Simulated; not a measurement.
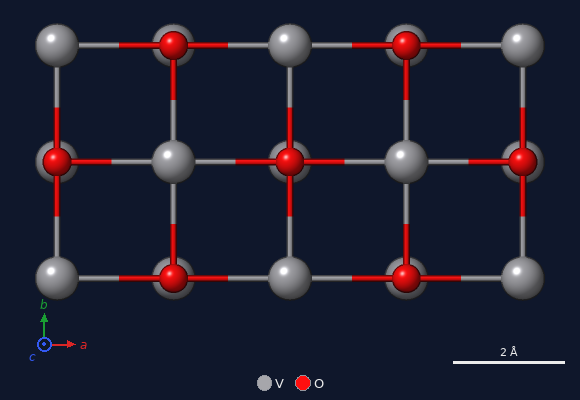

Starting structure of crystalline VO (set up in Fm-3m) (coarse preliminary run). Style: ball-and-stick. Shown: the conventional cell (4 times the calculation's cell), repeated 2 × 1 × 1 with one cell outlined, along the c axis. Lengths and directions refer to the drawn axes.

The calculation used DFT PBE+D3(BJ), scalar-relativistic, plane waves, PAW.

The input:
```yaml
crystal:
  lattice:
    - [0.0, 2.1107864398, 2.1107864398]
    - [2.1107864398, 0.0, 2.1107864398]
    - [2.1107864398, 2.1107864398, 0.0]
  atoms:
    - { symbol: V, position: [0.0, 0.0, 0.0], spin: 1.67 }
    - { symbol: O, position: [0.5, 0.5, 0.5] }
basis:
  ecutwfc: 420
kpoints:
  mp_grid: { grid: [8, 8, 8] }
hamiltonian:
  xc: pbe
  dispersion: d3bj
scf:
  occupations: { method: gaussian, width: 0.1 }
  lower_state_search: "off"
output:
  forces: true
  stress: true
  eigenvalues: true
  populations: true
magnetization:
  spin_polarized: true
relax:
  adjacent_minimum: "off"
  f_tol: 0.04
  max_steps: 70
  cell: { stress_tol: 0.4 }
```

Launched with:
```bash
dft run input.yaml --threads 1 --pin off --max-ram 2048MiB --backend cpu --events-out ev --progress --plain --runs-dir out
```

Predict the outcome.

Answer. After 2 accepted moves (3 points after the start) the energy has fallen by 3.8 meV per atom. All forces vanish by symmetry, so only the cell relaxes. The pressure goes from −5.08 to −0.22 GPa. The SCF was repeated once at an unchanged geometry on a basis and grid sized afresh for the cell, which shifted the energy by 0.8 meV per atom at most. No atom moves by more than 0.005 Å relative to the cell. Cell: a = b = c 4.222 → 4.188 Å (−0.8 %). Volume −2.4 %. Near-neighbour distances that change, for instance: V1–V1 2.985 → 2.961 Å, V1–O2 2.111 → 2.094 Å. The space group stays Fm-3m (No. 225).

Step by step:

| step | E − E(0), meV/atom | pressure, GPa | volume, Å³/atom | note |
| --- | --- | --- | --- | --- |
| 0 | 0.00 | -5.08 | 9.404 |  |
| 1 | -3.50 | -2.22 | 9.276 |  |
| 2 | -4.64 | -0.05 | 9.179 |  |
| 3 | -3.81 | -0.22 | 9.179 | same geometry, new basis |

The PBE+D3(BJ) cell relaxation behind this (2 atoms in its input) took 6.2 s of wall time on one thread of Arm Neoverse V1, with a peak memory of 0.28 GiB. The host was shared with other jobs. The program was a development build.
